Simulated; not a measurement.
System: TiO₂, space group P4_2/mnm (No. 136).

The given structure:
```yaml
crystal:
  lattice:
    - [4.59127, 0.00000, 0.00000]
    - [0.00000, 4.59127, 0.00000]
    - [0.00000, 0.00000, 2.93900]
  atoms:
    - { symbol: Ti, position: [0.00000, 0.00000, 0.00000] }
    - { symbol: Ti, position: [0.50000, 0.50000, 0.50000] }
    - { symbol: O, position: [0.30444, 0.30444, 0.00000] }
    - { symbol: O, position: [0.19556, 0.80444, 0.50000] }
    - { symbol: O, position: [0.69556, 0.69556, 0.00000] }
    - { symbol: O, position: [0.80444, 0.19556, 0.50000] }
```

How it was computed, with an electronic-structure code: perturbation theory at the zone centre of a relaxed insulator, optical modes (intensities summed over a level), dielectric tensors and Born charges, a negative frequency is imaginary, spin-unpolarised plane waves. Level: PBEsol.

```
            setting   value
periodic directions       3
         potentials     PAW
        wave cutoff  420 eV
             k mesh   4×4×8
```

Describe the result: the infrared spectrum of the zone-centre phonons.

The strongest infrared line is at 86.4 cm⁻¹, followed by 55.3 (77 % of it) and 477.6 (19 % of it).

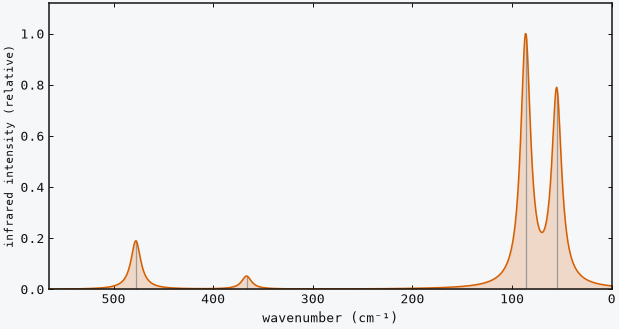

Lines are broadened by Lorentzians of 12 cm⁻¹ full width; the spectrum is scaled to its strongest line. These are zero-field (TO) frequencies; inactive modes don't show.

Keep in mind: empty bands loosely converged; response not fully shown to be converged on the k mesh; reference bands not vouched for.
